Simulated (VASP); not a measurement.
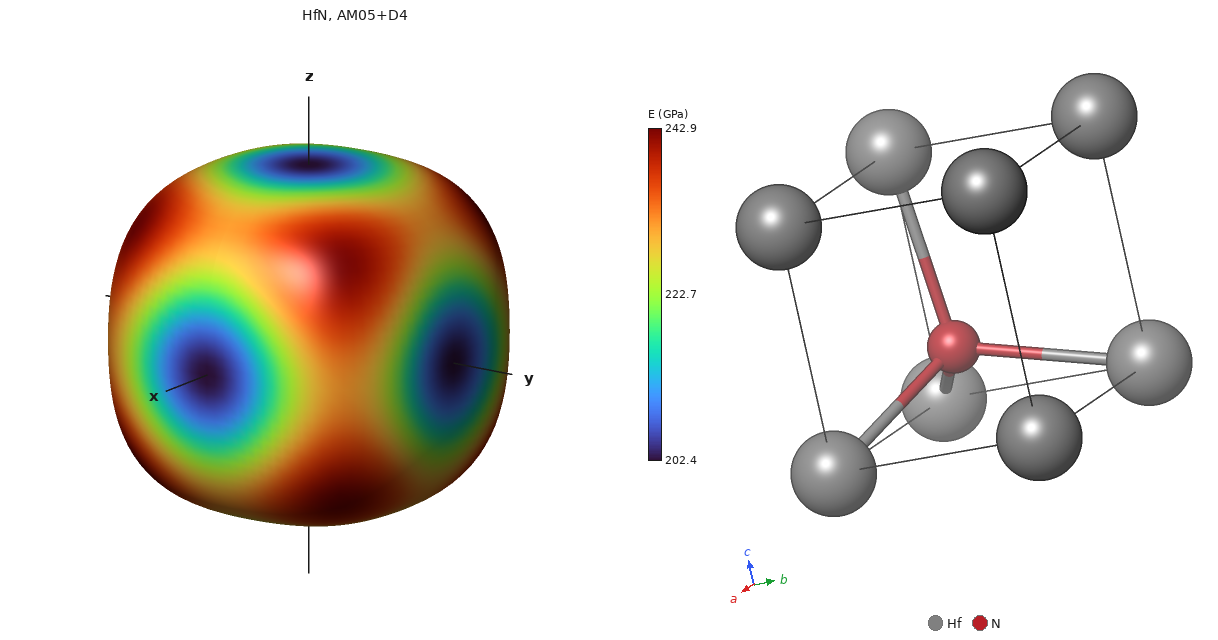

The plot gives the computed Young's modulus as a surface whose radius and colour give its value in each direction for HfN, space group F-43m (No. 216). The cell is drawn beside the plot.

The given structure:
```yaml
crystal:
  lattice:
    - [0.00000, 2.42091, 2.42091]
    - [2.42091, 0.00000, 2.42091]
    - [2.42091, 2.42091, 0.00000]
  atoms:
    - { symbol: Hf, position: [0.00000, 0.00000, 0.00000] }
    - { symbol: N, position: [0.25000, 0.25000, 0.25000] }
```

Method: plane-wave DFT, no spin polarisation; elastic constants in Voigt order on the axes of the given cell (VASP 6.6.1). Level: AM05 with D4.

```
       setting                                 value
        k mesh                                 7×7×7
   occupations                           tetrahedron
smearing width                               0.05 eV
    potentials  VASP PAW PBE potentials, recommended
   wave cutoff                                600 eV
       read at                          relaxed cell
```

The cell shown is the relaxed one, at which the result was read.

How anisotropic is Young's modulus?

Answer. Over all directions E runs from 202 to 243 GPa, a ratio of 1.20.

What is E along the Cartesian axes and along their diagonal?

Answer. E is 202 GPa along x, y and z alike, and 243 GPa along the body diagonal x + y + z.

Cost: the AM05+D4 elastic-constant run behind this (2 atoms in its input) took 5 min (wall time) on one MPI rank of Intel Xeon Platinum 8488C (Sapphire Rapids). The command was `mpirun -np 1 vasp_std > vasp.out`. The host was shared with other jobs.
